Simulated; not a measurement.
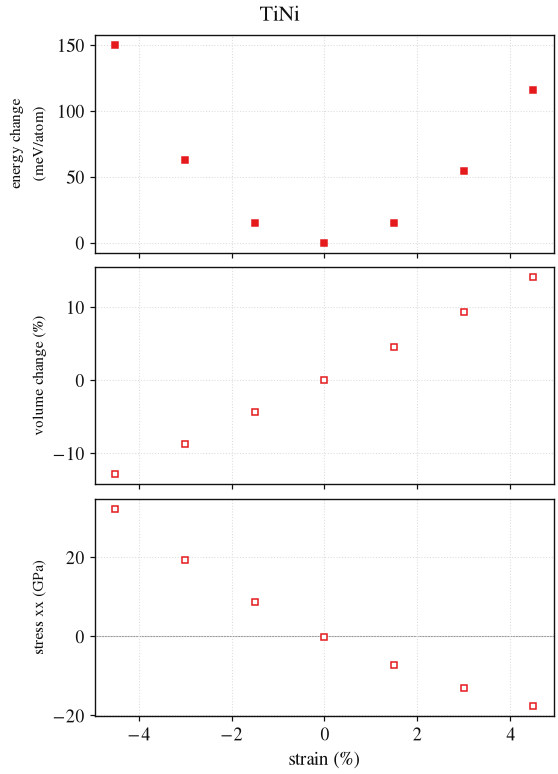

Caption: Energy change, volume change and stress xx against strain for TiNi, space group Pm-3m (No. 221).

The stress yy equals the stress xx; the stress zz equals the stress xx.

The energy rises on both sides of the starting structure, which is therefore the lowest of these points. The energy change is 150 meV/atom at strain −4.5 % and 116 meV/atom at 4.5 %; the lowest computed point is at strain 0.0 % (0 meV/atom). The volume change rises from −12.90 % at strain −4.5 % to 14.12 % at 4.5 %. The stress xx falls from 32.27 GPa at strain −4.5 % to −17.62 GPa at 4.5 %, and changes sign near 0.0 %. The solid is metallic at every point.

How it was computed, with an electronic-structure code: energy, stress and cell of a relaxed crystal along a series of strains, atoms and what the cell freedom names relaxed within the symmetry; stress is positive in compression; plane waves with PAW datasets, Γ-centred k mesh; energies extrapolated to zero smearing. Level: PBEsol, no spin polarisation.

- wave cutoff: 420 eV
- k mesh: 18×18×18
- occupations: Gaussian
- smearing width: 0.1 eV
- strain kind: isotropic
- cell freedom: cell held, all vectors scaled

Cell as given: a = 2.971 Å, b = 2.971 Å, c = 2.971 Å, α = 90.00°, β = 90.00°, γ = 90.00°; 2 atoms.

Keep in mind: given cell holds a small stress on this mesh; no spin polarisation, a magnetic state may lie lower.

Timing: 7 timed runs behind this (PBEsol single point; inputs of 2 atoms) took 2.6 to 4.3 s of wall time each (median 3.2 s), on one thread of Arm Neoverse V2 or Intel Xeon 6975P-C (Granite Rapids). Launch command: `dft run input.yaml --threads 1 --pin off --max-ram 2560MiB --backend cpu --events-out ev --progress --plain --runs-dir out`. The hosts were shared, so the times are rough. The program was a development build.
